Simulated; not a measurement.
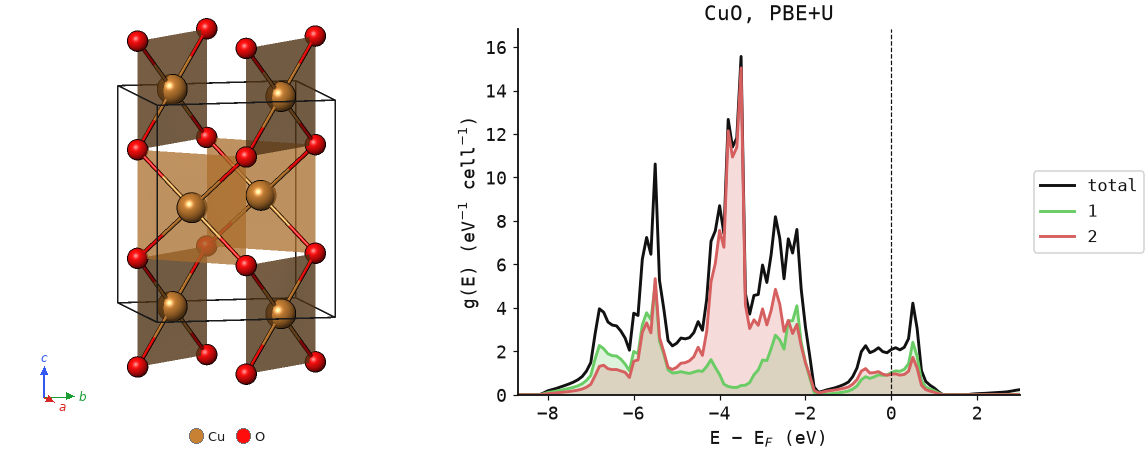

Density of states, beside the structure. Energies are counted from the Fermi level. The partial curves are projected on Löwdin-orthogonalised atomic shells.

The material is CuO, space group Cccm (No. 66), 4 atoms in the primitive cell; a = 2.93 Å, b = 2.93 Å, c = 5.16 Å, α = 90.00°, β = 90.00°, γ = 94.49°.

Method: PBE, Cu d U = 4 eV, built-in PAW, no spin polarisation, no spin-orbit coupling, 9×9×5 k mesh in the self-consistent step, 420 eV cutoff, Fermi-Dirac smearing of 0.05 eV.

### Assign each number in the legend. The candidates: Cu d, O p.

1 is O p; 2 is Cu d.

### Metal or insulator, and how many states lie at the Fermi level?

It is a metal. The density of states at the Fermi level is about 2.1 per eV and cell (mean within 0.25 eV), or 0.51 per atom.

The density of states comes from the program's own step for it, whose mesh and broadening can differ from those of the self-consistent step. The run has no spin polarisation, though such a crystal can be magnetic. The cell is at 3 GPa in this functional. The usual form of CuO is monoclinic.

Cost: the run behind this (4 atoms in its input) took 15 s of wall time on 2 threads of Arm Neoverse V1, with a peak memory of 0.6 GiB. The command was `dft run input.yaml --threads 2 --pin off --max-ram 5632MiB --backend cpu --events-out ev --progress --plain --runs-dir out`. The host was shared, and the program was a development build.
